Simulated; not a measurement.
**LaSe: how the settings move a relaxation**

Question: which choices in the input matter for LaSe?

Computed with an electronic-structure code (reference: DFT, PBEsol, PAW with the program's default frozen-core files, scalar-relativistic; relaxation of cell and atoms, unless a step's input says otherwise).

## 1. The structure to begin with

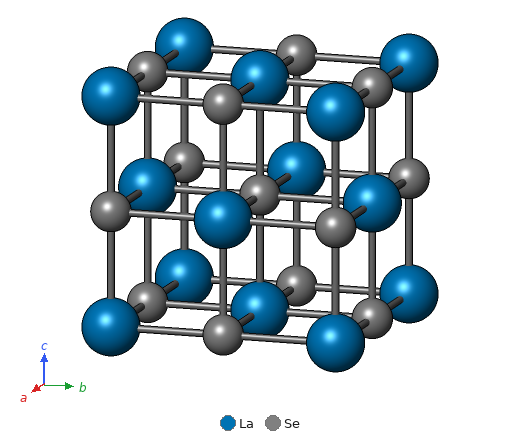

The starting structure, seen slightly off an axis (lanthanum blue, selenium grey). Atoms on the faces are drawn again on the opposite ones. The cell drawn here is the conventional one.

Coordinates:

```xyz
2
Lattice="0.0000 3.0300 3.0300 3.0300 0.0000 3.0300 3.0300 3.0300 0.0000" Properties=species:S:1:pos:R:3 pbc="T T T"
La    0.0000    0.0000    0.0000
Se    3.0300    3.0300    3.0300
```

## 2. The reference run

File input.yaml:

```yaml
crystal:
  lattice:
    - [0.0, 3.03, 3.03]
    - [3.03, 0.0, 3.03]
    - [3.03, 3.03, 0.0]
  atoms:
    - { symbol: La, position: [0.0, 0.0, 0.0] }
    - { symbol: Se, position: [0.5, 0.5, 0.5] }
kpoints:
  mp_grid: { grid: [12, 12, 12] }
scf:
  occupations: { method: fermi_dirac, width: 0.08 }
hamiltonian:
  xc: pbesol
  pseudopotentials: { kind: paw }
relax:
  f_tol: 0.002
  max_steps: 80
  cell: {}
output:
  forces: true
  stress: true
  write_density: true
  write_potential: true
  elf: true
  volumetric_format: npy
```

On the command line:

```sh
> dft run input.yaml --threads 1 --pin off --max-ram 2560MiB --backend cpu --events-out ev --progress --plain --runs-dir out
```

The main lines of its log:

```text
[...]
Basis set: ecut = 420 eV, 1067 PW (Γ), exchange–correlation on 60×60×60 points (8 copies of the dense FFT grid, shifted against one another)
[...]
k-points: 72 of 1728
[...]
SCF iter   1: F=—  HF=-11589.549490 eV  |F-HF|=—  |Δ(HF+E_count)|=         —  Δρ=2.28e-3  dr2=4.21e-3  ethr=1.77e-3  ⟨swp⟩=4.0  Hψ=5161  notcnv=0
preconditioner: auto → Kerker (q_TF=auto, 2.419 Å⁻¹)  [metal: Δε(μ)=0.031 eV  Ē_g=11.581 eV  σ=0.080 eV  W_gap=0.10  n_scr=14 (ndim 8)  ℏωp=19.3 eV  f_vac=0.000  D(μ)=1.12/eV (n_scr^D=8)]
SCF iter   2: F=—  HF=-11589.547738 eV  |F-HF|=—  |Δ(HF+E_count)|=   1.75e-3  Δρ=1.29e-3  dr2=1.28e-3  ethr=1.56e-5  ⟨swp⟩=2.8  Hψ=2843  notcnv=0
[...]
relax step   1: F+E_penalty+E_count = -11589.54748165 eV  Δ(F+E_penalty+E_count) = +0.000e0 eV  max|allowed force component| = 5.654e-29 eV/Å  Δτ_max = 0.0000 Å  P = -1.454 GPa  Ω = 55.636 Å³  (6 SCF iters, dr2 threshold 1.00e-7 eV, accepted)
[...]
Basis set: ecut = 420 eV, 1037 PW (Γ), exchange–correlation on 60×60×60 points (8 copies of the dense FFT grid, shifted against one another)
[...]
relax step   2: F+E_penalty+E_count = -11589.54658726 eV  Δ(F+E_penalty+E_count) = +8.944e-4 eV  max|allowed force component| = 1.459e-29 eV/Å  Δτ_max = 0.0000 Å  P = +1.718 GPa  Ω = 53.399 Å³  energy of the carried Pulay correction = +1.113e-4 eV  (6 SCF iter
[...]
relax step   3: F+E_penalty+E_count = -11589.55255605 eV  Δ(F+E_penalty+E_count) = -5.074e-3 eV  max|allowed force component| = 8.250e-30 eV/Å  Δτ_max = 0.0000 Å  P = -0.057 GPa  Ω = 54.588 Å³  energy of the carried Pulay correction = +5.159e-5 eV  (8 SCF iter
[...]
relax step   4: F+E_penalty+E_count = -11589.55256539 eV  Δ(F+E_penalty+E_count) = -9.338e-6 eV  max|allowed force component| = 7.494e-30 eV/Å  Δτ_max = 0.0000 Å  P = +0.002 GPa  Ω = 54.546 Å³  energy of the carried Pulay correction = +5.368e-5 eV  (4 SCF iter
[...]
SCF iter   4: F=—  HF=-11589.552511 eV  |F-HF|=—  |Δ(HF+E_count)|=  2.00e-10  Δρ=3.27e-7  dr2=6.60e-11  ethr=3.40e-12  ⟨swp⟩=2.3  Hψ=1784  notcnv=0
SCF iter   5: F=-11589.552511 eV  HF=-11589.552511 eV  |F-HF|=7.28e-12  |Δ(HF+E_count)|=  7.28e-12  Δρ=8.43e-8  dr2=4.96e-12  ethr=1.00e-12  ⟨swp⟩=5.7  Hψ=5680  notcnv=0
[...]
relax step   5: F+E_penalty+E_count = -11589.55251108 eV  Δ(F+E_penalty+E_count) = +5.431e-5 eV  max|allowed force component| = 8.217e-31 eV/Å  Δτ_max = 0.0000 Å  P = +0.002 GPa  Ω = 54.546 Å³  stress off target by 2.15e-3 GPa  SCF on the basis re-selected at 
[...]
SCF converged after 5 iterations
Free energy (F): -11589.552511 eV
[...]
E sigma→0 (E₀):  -11589.540744 eV
[...]
Fermi energy:    12.282023 eV
[...]
  P = ⅓ Tr σ = 0.0021 GPa (0.021 kbar)
[...]
--- Relaxed structure (4 steps of the walk, 3 accepted, 1 SCFs on fresh bases) ---
[...]
```

It took 20 s on 1 thread of Arm Neoverse V1, shared host; peak memory 0.39 GiB.

## 3. Changing settings: occupations.method tetrahedron, dr2_threshold 1.0e-09, width left out

input.yaml: that of step 2 with these lines changed.

```diff
@@ -11,3 +11,4 @@
 scf:
-  occupations: { method: fermi_dirac, width: 0.08 }
+  occupations: { method: tetrahedron }
+  convergence: { dr2_threshold: 1.0e-09 }
 hamiltonian:
```

On the command line:

```sh
> dft run input.yaml --threads 1 --pin off --max-ram 2560MiB --backend cpu --events-out ev --progress --plain --runs-dir out
```

Standard output:

```text
Warning: relax: with tetrahedron occupations the Hellmann–Feynman forces and the energy need not agree along the walk (scf.occupations.method in the input reference, under Limitations); prefer a smearing scheme for the relaxation and re-run the relaxed geometry with tetrahedron occupations for the final energies/DOS
Warning: output.forces, output.stress, relax.cell or npt_langevin: where a Kohn–Sham band that disperses or a degenerate level is filled in part under the method tetrahedron, the forces or the stress that this run publishes need not agree with its energy (scf.occupations.method in the input reference, under Limitations); prefer a smearing scheme for the forces or the stress
Warning: relax.cell: scf.convergence.dr2_threshold = 1e-9 eV is looser than the 2e-10 eV advised for a relaxation that steers and ends on the stress (1e-10 eV for each atom of the cell: 2). What an SCF threshold leaves in a stress goes as its square root, and in the free energy as the threshold itself, and one threshold admits the most on a small cell: of the crystals measured, under no hybrid functional and no lock of the moments, on runs that ended without the residual-converged pass, on stresses that held no estimate of that error, the worst erred by over 100 MPa in a component at 1e-7 eV an atom and by under 5 at 1e-10. Set scf.convergence.dr2_threshold to 2e-10 eV or tighter. The threshold is an SCF's pass mark: one that does not reach it within its budget of iterations ends unconverged, or closes short of it on a stop that the run arms, and scf.convergence.dr2_threshold's page says what that costs each kind of run
Engine: dft
Pseudopotentials: kind: paw
Pseudopotential: La, paw, valence charge 11, recommended cutoff 420 eV (normal), La.paw
Pseudopotential: Se, paw, valence charge 16, recommended cutoff 420 eV (normal), Se.paw
Functional definition: PBEsol
  exchange = pbesol_x
  correlation = pbesol_c
Crystal: 2 atoms, lattice volume = 55.636 Å³
Basis set: ecut = 420 eV, 1067 PW (Γ), exchange–correlation on 60×60×60 points (8 copies of the dense FFT grid, shifted against one another)
Bands: 18, of which v1, the nominal top of the filled ones, is band 14 counted from 1 (13 counted from 0)
Symmetry: 48 space group operations
Space group: Fm-3m (ITA 225), of the structure as read, at distance tolerance 3.8e-5 Å
k-points: 72 of 1728
Non-local potential: La, projectors of the file, l = 0: 3, l = 1: 2, l = 2: 2, l = 3: 3
Non-local potential: Se, projectors of the file, l = 0: 2, l = 1: 2, l = 2: 3, l = 3: 1
PAW form: soft (Blöchl's): semilocal exchange-correlation on the pseudo side does not see the compensation charge
PAW frozen core: La, regenerated for the run's functional, and the local potential with it (the file was generated under x = pbe(κ = 0.804, μ = 0.2195149727645171), c = pbe(β = 0.06672455060314922))
PAW frozen core: Se, regenerated for the run's functional, and the local potential with it (the file was generated under x = pbe(κ = 0.804, μ = 0.2195149727645171), c = pbe(β = 0.06672455060314922))
PAW one-centre angular grid: La, 590 points (default); XC on 64 Gauss nodes
PAW one-centre angular grid: Se, 590 points (default); XC on 64 Gauss nodes
Initial density: superposition of atomic densities (neutral atoms: chi_scale 0, normalization atom), corrected by the library's trained network
Initial wavefunctions: pseudopotential atomic-orbital guess
Functional: x = pbesol(κ = 0.804, μ = 0.12345679012345678), c = pbesol(β = 0.046)
SCF iter   1: F=—  HF=-11589.535896 eV  |F-HF|=—  |Δ(HF+E_count)|=         —  Δρ=2.36e-3  dr2=4.50e-3  ethr=1.77e-3  ⟨swp⟩=4.3  Hψ=5214  notcnv=0
preconditioner: auto → Kerker (q_TF=auto, 2.419 Å⁻¹)  [metal: no gap  n_scr=14 (ndim 8)  ℏωp=19.3 eV  f_vac=0.000]
SCF iter   2: F=—  HF=-11589.534066 eV  |F-HF|=—  |Δ(HF+E_count)|=   1.83e-3  Δρ=1.33e-3  dr2=1.37e-3  ethr=1.67e-5  ⟨swp⟩=2.7  Hψ=3006  notcnv=0  defer=10
SCF iter   3: F=—  HF=-11589.533821 eV  |F-HF|=—  |Δ(HF+E_count)|=   2.45e-4  Δρ=4.99e-4  dr2=2.20e-4  ethr=5.08e-6  ⟨swp⟩=2.8  Hψ=1979  notcnv=0  defer=10
SCF iter   4: F=—  HF=-11589.533792 eV  |F-HF|=—  |Δ(HF+E_count)|=   2.86e-5  Δρ=1.62e-4  dr2=1.44e-5  ethr=8.14e-7  ⟨swp⟩=2.0  Hψ=1926  notcnv=0  defer=10
SCF iter   5: F=—  HF=-11589.533789 eV  |F-HF|=—  |Δ(HF+E_count)|=   2.90e-6  Δρ=4.27e-5  dr2=1.12e-6  ethr=5.32e-8  ⟨swp⟩=2.8  Hψ=2537  notcnv=0  defer=10
SCF iter   6: F=—  HF=-11589.533790 eV  |F-HF|=—  |Δ(HF+E_count)|=   3.27e-7  Δρ=1.10e-5  dr2=9.07e-8  ethr=4.15e-9  ⟨swp⟩=2.2  Hψ=2584  notcnv=0  defer=10
SCF iter   7: F=—  HF=-11589.533790 eV  |F-HF|=—  |Δ(HF+E_count)|=   6.38e-8  Δρ=2.02e-6  dr2=1.67e-9  ethr=3.36e-10  ⟨swp⟩=3.1  Hψ=2837  notcnv=0  defer=10
SCF iter   8: F=-11589.533790 eV  HF=-11589.533790 eV  |F-HF|=1.09e-11  |Δ(HF+E_count)|=   4.66e-9  Δρ=4.02e-7  dr2=5.33e-11  ethr=3.70e-12  ⟨swp⟩=6.5  Hψ=6606  notcnv=0
SCF 1 converged in 8 iterations: F = -11589.533790 eV  dr2 = 5.33e-11
relax step   1: F+E_penalty+E_count = -11589.53378976 eV  Δ(F+E_penalty+E_count) = +0.000e0 eV  max|allowed force component| = 3.787e-29 eV/Å  Δτ_max = 0.0000 Å  P = -1.508 GPa  Ω = 55.636 Å³  (8 SCF iters, accepted)
Crystal: 2 atoms, lattice volume = 53.318 Å³
Basis set: ecut = 420 eV, 1037 PW (Γ), exchange–correlation on 60×60×60 points (8 copies of the dense FFT grid, shifted against one another)
Initial density: handed on by an earlier stage of this run
Initial wavefunctions: those handed on with the density
iter 1 solved again at ethr=1.21e-5 eV; its pass at ethr=3.10e-3 eV (dr2=3.26e-3 eV) is discarded
SCF iter   1: F=—  HF=-11589.533850 eV  |F-HF|=—  |Δ(HF+E_count)|=         —  Δρ=1.82e-3  dr2=3.29e-3  ethr=1.21e-5  ⟨swp⟩=2.0  Hψ=9656  notcnv=0
preconditioner: auto → Kerker (q_TF=auto, 2.436 Å⁻¹)  [metal: no gap  n_scr=14 (ndim 8)  ℏωp=19.7 eV  f_vac=0.000]
SCF iter   2: F=—  HF=-11589.533009 eV  |F-HF|=—  |Δ(HF+E_count)|=   8.41e-4  Δρ=1.00e-3  dr2=8.82e-4  ethr=1.21e-5  ⟨swp⟩=2.2  Hψ=1888  notcnv=0
SCF iter   3: F=—  HF=-11589.532684 eV  |F-HF|=—  |Δ(HF+E_count)|=   3.25e-4  Δρ=2.63e-4  dr2=4.46e-5  ethr=3.27e-6  ⟨swp⟩=2.9  Hψ=2338  notcnv=0
SCF iter   4: F=—  HF=-11589.532664 eV  |F-HF|=—  |Δ(HF+E_count)|=   1.97e-5  Δρ=1.13e-4  dr2=7.32e-6  ethr=1.65e-7  ⟨swp⟩=2.2  Hψ=2630  notcnv=0
SCF iter   5: F=—  HF=-11589.532662 eV  |F-HF|=—  |Δ(HF+E_count)|=   2.13e-6  Δρ=3.40e-5  dr2=1.04e-6  ethr=2.71e-8  ⟨swp⟩=3.0  Hψ=2571  notcnv=0
SCF iter   6: F=—  HF=-11589.532662 eV  |F-HF|=—  |Δ(HF+E_count)|=   7.54e-8  Δρ=9.15e-6  dr2=5.67e-8  ethr=3.85e-9  ⟨swp⟩=3.7  Hψ=2658  notcnv=0
SCF iter   7: F=—  HF=-11589.532662 eV  |F-HF|=—  |Δ(HF+E_count)|=   7.74e-8  Δρ=1.47e-6  dr2=1.01e-9  ethr=2.10e-10  ⟨swp⟩=3.3  Hψ=2464  notcnv=0
SCF iter   8: F=-11589.532662 eV  HF=-11589.532662 eV  |F-HF|=1.46e-11  |Δ(HF+E_count)|=   6.54e-9  Δρ=2.90e-7  dr2=3.69e-11  ethr=3.70e-12  ⟨swp⟩=6.3  Hψ=6398  notcnv=0
SCF 2 converged in 8 iterations: F = -11589.532662 eV  dr2 = 3.69e-11
relax step   2: F+E_penalty+E_count = -11589.53266212 eV  Δ(F+E_penalty+E_count) = +1.128e-3 eV  max|allowed force component| = 4.930e-30 eV/Å  Δτ_max = 0.0000 Å  P = +1.798 GPa  Ω = 53.318 Å³  energy of the carried Pulay correction = +1.155e-4 eV  (8 SCF iters, rejected (line search))
Crystal: 2 atoms, lattice volume = 54.554 Å³
iter 1 solved again at ethr=3.69e-6 eV; its pass at ethr=3.10e-3 eV (dr2=9.97e-4 eV) is discarded
SCF iter   1: F=—  HF=-11589.539572 eV  |F-HF|=—  |Δ(HF+E_count)|=         —  Δρ=9.86e-4  dr2=9.97e-4  ethr=3.69e-6  ⟨swp⟩=1.6  Hψ=9644  notcnv=0
preconditioner: auto → Kerker (q_TF=auto, 2.427 Å⁻¹)  [metal: no gap  n_scr=14 (ndim 8)  ℏωp=19.5 eV  f_vac=0.000]
SCF iter   2: F=—  HF=-11589.539310 eV  |F-HF|=—  |Δ(HF+E_count)|=   2.62e-4  Δρ=5.41e-4  dr2=2.67e-4  ethr=3.69e-6  ⟨swp⟩=2.2  Hψ=1895  notcnv=0
SCF iter   3: F=—  HF=-11589.539205 eV  |F-HF|=—  |Δ(HF+E_count)|=   1.06e-4  Δρ=1.43e-4  dr2=1.36e-5  ethr=9.87e-7  ⟨swp⟩=2.9  Hψ=2300  notcnv=0
SCF iter   4: F=—  HF=-11589.539194 eV  |F-HF|=—  |Δ(HF+E_count)|=   1.03e-5  Δρ=6.19e-5  dr2=2.31e-6  ethr=5.03e-8  ⟨swp⟩=2.2  Hψ=2626  notcnv=0
SCF iter   5: F=—  HF=-11589.539195 eV  |F-HF|=—  |Δ(HF+E_count)|=   1.46e-7  Δρ=1.87e-5  dr2=3.27e-7  ethr=8.55e-9  ⟨swp⟩=3.1  Hψ=2571  notcnv=0
SCF iter   6: F=—  HF=-11589.539195 eV  |F-HF|=—  |Δ(HF+E_count)|=   1.10e-7  Δρ=5.16e-6  dr2=1.87e-8  ethr=1.21e-9  ⟨swp⟩=3.5  Hψ=2634  notcnv=0
SCF iter   7: F=-11589.539195 eV  HF=-11589.539195 eV  |F-HF|=1.53e-10  |Δ(HF+E_count)|=   3.76e-8  Δρ=8.60e-7  dr2=3.59e-10  ethr=3.70e-12  ⟨swp⟩=5.2  Hψ=7845  notcnv=0
SCF 3 converged in 7 iterations: F = -11589.539195 eV  dr2 = 3.59e-10
relax step   3: F+E_penalty+E_count = -11589.53919470 eV  Δ(F+E_penalty+E_count) = -5.405e-3 eV  max|allowed force component| = 3.182e-29 eV/Å  Δτ_max = 0.0000 Å  P = -0.062 GPa  Ω = 54.554 Å³  energy of the carried Pulay correction = +5.332e-5 eV  (7 SCF iters, accepted)
Crystal: 2 atoms, lattice volume = 54.509 Å³
iter 1 solved again at ethr=4.69e-9 eV; its pass at ethr=3.10e-3 eV (dr2=1.27e-6 eV) is discarded
SCF iter   1: F=—  HF=-11589.539208 eV  |F-HF|=—  |Δ(HF+E_count)|=         —  Δρ=3.58e-5  dr2=1.32e-6  ethr=4.69e-9  ⟨swp⟩=2.7  Hψ=9413  notcnv=0
SCF iter   2: F=—  HF=-11589.539204 eV  |F-HF|=—  |Δ(HF+E_count)|=   4.14e-6  Δρ=1.96e-5  dr2=3.54e-7  ethr=4.69e-9  ⟨swp⟩=2.2  Hψ=1891  notcnv=0
SCF iter   3: F=—  HF=-11589.539204 eV  |F-HF|=—  |Δ(HF+E_count)|=   6.92e-8  Δρ=5.02e-6  dr2=1.65e-8  ethr=1.31e-9  ⟨swp⟩=2.2  Hψ=1986  notcnv=0
SCF iter   4: F=—  HF=-11589.539204 eV  |F-HF|=—  |Δ(HF+E_count)|=   3.90e-8  Δρ=2.06e-6  dr2=2.57e-9  ethr=6.10e-11  ⟨swp⟩=2.2  Hψ=2628  notcnv=0
SCF iter   5: F=-11589.539204 eV  HF=-11589.539204 eV  |F-HF|=8.91e-11  |Δ(HF+E_count)|=   9.93e-9  Δρ=6.12e-7  dr2=3.39e-10  ethr=3.70e-12  ⟨swp⟩=6.2  Hψ=6512  notcnv=0
SCF 4 converged in 5 iterations: F = -11589.539204 eV  dr2 = 3.39e-10
relax step   4: F+E_penalty+E_count = -11589.53920372 eV  Δ(F+E_penalty+E_count) = -9.016e-6 eV  max|allowed force component| = 1.236e-29 eV/Å  Δτ_max = 0.0000 Å  P = +0.002 GPa  Ω = 54.509 Å³  energy of the carried Pulay correction = +5.558e-5 eV  (5 SCF iters, accepted)
Initial wavefunctions: pseudopotential atomic-orbital guess (no wavefunctions were taken with the density)
iter 1 solved again at ethr=4.20e-8 eV; its pass at ethr=3.10e-3 eV (dr2=1.13e-5 eV) is discarded
SCF iter   1: F=—  HF=-11589.539151 eV  |F-HF|=—  |Δ(HF+E_count)|=         —  Δρ=7.88e-6  dr2=4.63e-9  ethr=4.20e-8  ⟨swp⟩=3.1  Hψ=9525  notcnv=0
SCF iter   2: F=—  HF=-11589.539147 eV  |F-HF|=—  |Δ(HF+E_count)|=   3.74e-6  Δρ=4.66e-6  dr2=3.67e-9  ethr=1.71e-11  ⟨swp⟩=3.2  Hψ=3847  notcnv=0
SCF iter   3: F=-11589.539147 eV  HF=-11589.539147 eV  |F-HF|=1.51e-10  |Δ(HF+E_count)|=   1.20e-8  Δρ=1.75e-6  dr2=5.71e-10  ethr=3.70e-12  ⟨swp⟩=5.8  Hψ=7072  notcnv=0
SCF 5 converged in 3 iterations: F = -11589.539147 eV  dr2 = 5.71e-10
relax step   5: F+E_penalty+E_count = -11589.53914683 eV  Δ(F+E_penalty+E_count) = +5.689e-5 eV  max|allowed force component| = 1.262e-29 eV/Å  Δτ_max = 0.0000 Å  P = +0.002 GPa  Ω = 54.509 Å³  stress off target by 2.45e-3 GPa  SCF on the basis re-selected at this cell (its energy is not comparable with the rows above)  (3 SCF iters)
basis re-selected at this cell: Δ(F+E_penalty+E_count) = +5.689e-5 eV, ΔP = +0.000 GPa vs the last step (what re-selecting the basis moved, of the pressure what is left beyond the Pulay correction that the steps carried, after the strain that the cell walked since its last selection, with what the two solves' SCF thresholds leave and, on support functions, any second-order correction that the steps lacked; it is no measure of the basis error at this ecutwfc). This SCF's stress stands 2.45e-3 GPa from its target on what of the cell is left free (relax.cell.stress_tol is 5.00e-2 GPa) and its largest allowed force component is 1.26e-29 eV/Å (relax.f_tol is 2.00e-3 eV/Å): within both
SCF converged after 3 iterations
Stability not checked: this state was not tested for a lower state beside it, because cold or Methfessel-Paxton smearing, or corrected tetrahedra, fill the levels in a way that the test cannot read (fill_not_monotonic; see scf.lower_state_search)
Free energy (F): -11589.539147 eV
Harris-Foulkes:  -11589.539147 eV  (|F-HF|=1.51e-10)
Internal energy: -11589.539151 eV  (E = F + TS)
E sigma→0 (E₀):  -11589.539147 eV
Entropy (-TS):   0.000004 eV (0.002 meV/atom)
Fermi energy:    12.298471 eV
--- Per-component energies (eV) ---
  E_band       = -373.023989
  E_kinetic    = 313.168210
  E_local      = -2787.850111  (includes V_loc(G=0)·N_el)
  E_nonlocal   = -494.912455
  E_hartree    = 1345.812262
  E_xc         = -243.164650
  E_vxc        = -247.362955  (∫ρ·V_xc dr)
  E_paw        = -7197.247445  (= ΣΔE_a)
  E_vpaw       = 152.308230  (= ΣTr[D̂ρ^β])
  E_aug_tail   = -0.000607  (compensation charges beyond the density's cutoff)
  E_ewald      = -2526.522316
  E_core_change = 1.177960  (= ΣΔE_core)
  E_smearing   = 0.000004  (= −TS)
  E_closure    = -0.000000  (closes the sum)
  Σ components = -11589.539147   (vs F -11589.539147, Δ=0.00e0)
--- Forces (eV/Å), atoms counted from 1 ---
  atom   1  La    -0.00000000     0.00000000    -0.00000000
  atom   2  Se     0.00000000    -0.00000000     0.00000000
  max |Σ_I F_I| component: 1.89e-29 eV/Å
--- Stress (GPa, compression-positive) ---
        0.002448      -0.000000      -0.000000
       -0.000000       0.002448      -0.000000
       -0.000000      -0.000000       0.002448
  P = ⅓ Tr σ = 0.0024 GPa (0.024 kbar)
--- Band table (eV; the first three rows and the last of 72) ---
  k-point 0: bands = ["-36.1796", "-36.1796", "-36.1698", "-36.1698", "-36.1698", "-20.8297", "-4.3994", "-4.3994", "-4.3994", "-1.8545", "9.3969", "9.3969", "9.3969", "12.4110", "12.4110", "12.4110", "13.3429", "13.3429"]
  k-point 1: bands = ["-36.1796", "-36.1796", "-36.1698", "-36.1698", "-36.1698", "-20.8260", "-4.5021", "-4.4020", "-4.4020", "-1.7306", "9.0976", "9.2310", "9.2310", "12.3862", "12.5094", "12.5094", "13.5061", "13.5061"]
  k-point 2: bands = ["-36.1796", "-36.1796", "-36.1698", "-36.1698", "-36.1698", "-20.8156", "-4.7461", "-4.4090", "-4.4090", "-1.4269", "8.4416", "8.8520", "8.8520", "12.3801", "12.7734", "12.7734", "13.7708", "13.7708"]
  k-point 71: bands = ["-36.1797", "-36.1796", "-36.1697", "-36.1697", "-36.1696", "-20.7545", "-4.8297", "-4.7964", "-4.7964", "-1.1871", "7.7840", "8.6353", "8.6353", "12.7708", "12.7708", "13.8949", "13.8949", "13.9594"]
--- Relaxed structure (4 steps of the walk, 3 accepted, 1 SCFs on fresh bases) ---
  F+E_penalty+E_count = -11589.53914683 eV   max|allowed force component| = 1.262e-29 eV/Å   (the final SCF, on the basis selected at the relaxed cell)
  cell:  # Å, volume = 54.5088 Å³
    - [-7.6430580493433856e-34, 3.009392426920923, 3.009392426920923]
    - [3.009392426920923, -2.496732296118839e-33, 3.009392426920923]
    - [3.009392426920923, 3.009392426920923, -1.324796728552853e-33]
  atoms:
    - { symbol: La, position: [8.976255343200721e-47, -9.036473408396199e-47, -8.788073889464856e-47] }
    - { symbol: Se, position: [0.5, 0.5, 0.5] }
```

Wall time 20 s (1 thread of Arm Neoverse V1, shared host); peak memory 0.39 GiB.

Changing the smearing and convergence setting moves the energy by +0.8 meV/atom (σ→0 values). Cost: 31 SCF cycles against 29.

## 4. All runs together

| run | ending | energy change | pressure (GPa) | gap (eV) | force (eV/Å) | cycles | time |
| --- | --- | --- | --- | --- | --- | --- | --- |
| reference | converged | 0 | 0.0 | 0.00 | 0.00 | 29 | 20 s |
| 1: occupations.method tetrahedron, dr2_threshold 1.0e-09, width left out | converged | +0.8 meV/atom (σ→0) | 0.0 | 0.00 | 0.00 | 31 | 20 s |

Changing the smearing and convergence setting moves the energy by +0.8 meV/atom (σ→0 values). Cost: 31 SCF cycles against 29.
